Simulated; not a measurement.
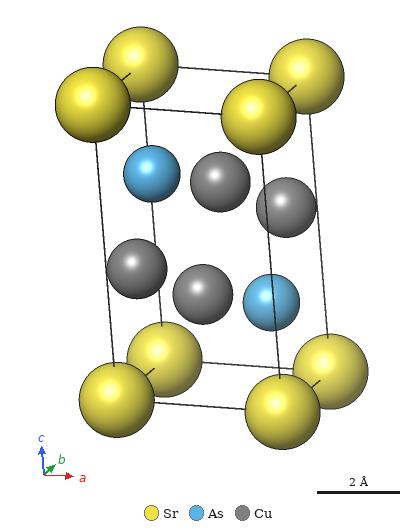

This spheres-only model is shown slightly off an axis. The wireframe shows the simulation cell.

```xyz
7
Lattice="2.1218 3.6751 0.0000 -2.1218 3.6751 0.0000 0.0000 -2.4501 7.8929" Properties=species:S:1:pos:R:3 pbc="T T T"
Sr    0.0000    0.0000    0.0000
As    0.0000    0.0000    5.8581
As    0.0000    4.9001    2.0348
Cu    0.0000    0.0000    3.3955
Cu    0.0000    4.9001    4.4974
Cu    0.0000    2.4501    2.4902
Cu    0.0000    2.4501    5.4027
```

Setup: DFT, PAW plane waves, PBE; 420 eV cutoff, an 8×8×8 k-point mesh, Fermi-Dirac smearing of 0.1 eV, no spin polarisation.

Question: List the Bader charges.

Answer: Sr +1.34 e; Cu +0.02 to +0.14 e; As -0.82 e.

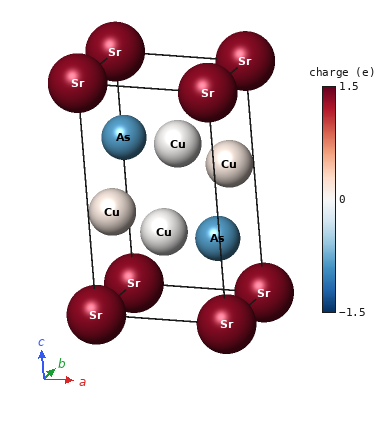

The atoms coloured by those charges.

What is drawn is a structure as deposited in the Crystallography Open Database, scaled to 102.9 % of the listed volume; it hasn't been relaxed. A calculation with the program used it as input.

Time and hardware: the run behind this (7 atoms in its input) took 2.6 min (wall time) on one thread (processor not recorded). The program was a development build.
